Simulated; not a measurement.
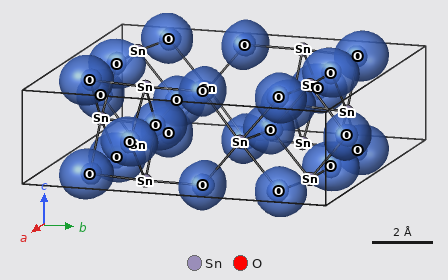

Figure 1: SnO$_{2}$. Isosurface of the ELF at 0.7 (blue), seen slightly off an axis. Only the valence region is drawn (cores and ρ < 0.01 e/Å³ removed). Sticks mark near contacts.

Space group I4/m; a structure from a database of computed crystals, not necessarily the ambient phase.

Theory: Kohn-Sham DFT of a periodic cell, revPBE with D3(BJ), built-in PAW.

In a PAW calculation such maps are meaningful between the atoms, not at the nuclei.

Identify the bonds, lone pairs and shells in this picture.

Answer. The ELF exceeds this value in 16 regions wrapped around O (the valence shell of each), counted in one cell of 24 atoms. Any copies at cell faces, edges or corners count once.

Values along the shortest contacts:
Sn–O (2.06 Å): the ELF peaks at about 0.80 in the valence shell of O, 0.6 Å from its nucleus, and is about 0.25 at the midpoint (no shared electron pair shows on this line). Sn–O (2.10 Å): the ELF peaks at about 0.80 in the valence shell of O, 0.6 Å from its nucleus, and is about 0.25 at the midpoint: no localised pair shows between them.

Metal or insulator at this level of theory?

Answer. It is gapped, with a Kohn–Sham gap of 1.9 eV on the k-point mesh, an upper bound to the gap of this method.

Cost: a run of the revPBE+D3(BJ) cell relaxation behind this (12 atoms in its input) needed 3.5 min on 4 threads of Arm Neoverse V2, with a peak memory of 1.2 GiB. Command: `dft run input.yaml --threads 4 --pin off --max-ram 11264MiB --backend cpu --events-out ev --progress --plain --runs-dir out`. The host was shared, and the program was a development build.
